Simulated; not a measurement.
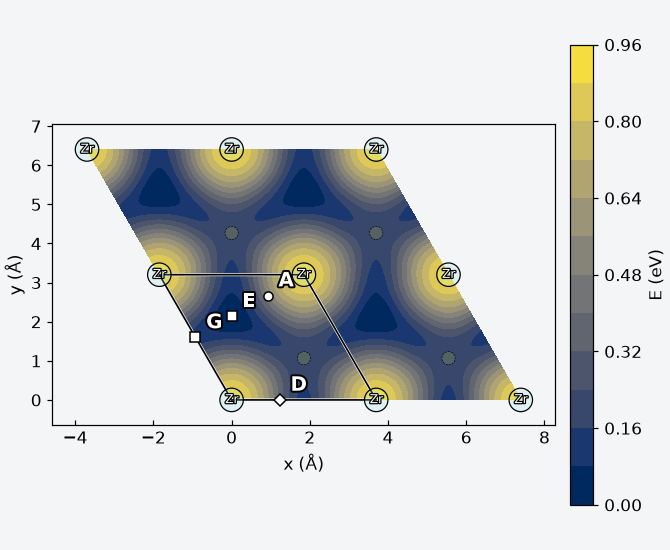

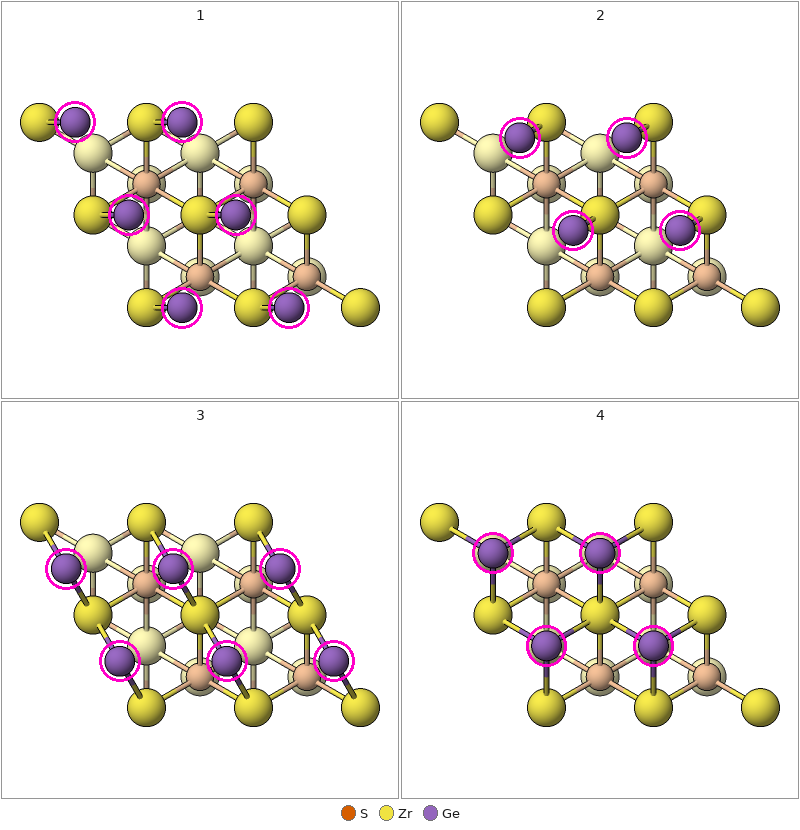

Ge on a ZrS(111) slab cut from the Fm-3m phase (6 atoms of substrate and one adsorbate in a 1 × 1 cell). 
- One Ge atom a 1 × 1 cell is placed over a mesh of places on the rigid (1 1 1) surface, and only its height is relaxed.
- Places are given modulo a cell vector. The map is drawn in real space over the plane of the surface.
- Grid: 6 × 6 points.
- Energies are in eV, from the lowest grid point.
- With one adsorbate in each 1 × 1 cell, its nearest image is 3.7 Å away, so neighbouring adsorbates interact.
- The calculation used an electronic-structure code, DFT PBE, scalar-relativistic, plane waves, PAW.

Drawn: filled contours, labelled circles for the atoms of the top layer and small ones for the second layer, the outline of one cell of the 2 × 2 shown, lettered points. Between grid points the surface is interpolated. The numbered pictures are the structures at these points, in random order. Rings mark the moved atoms.

Q: Which structure belongs to which point?

A: A is structure 2: (4/6, 5/6) of the cell vectors [nearest 1 Zr at 2.71 Å], 0.47 eV; D is structure 1: (2/6, 0/6) of the cell vectors [nearest 1 Zr at 2.70 Å], 0.36 eV; E is structure 4: a threefold hollow over a third-layer Zr atom, (2/6, 4/6) of the cell vectors, 0.00 eV; G is structure 3: a bridge site between two Zr atoms, (0/6, 3/6) of the cell vectors, 0.13 eV.
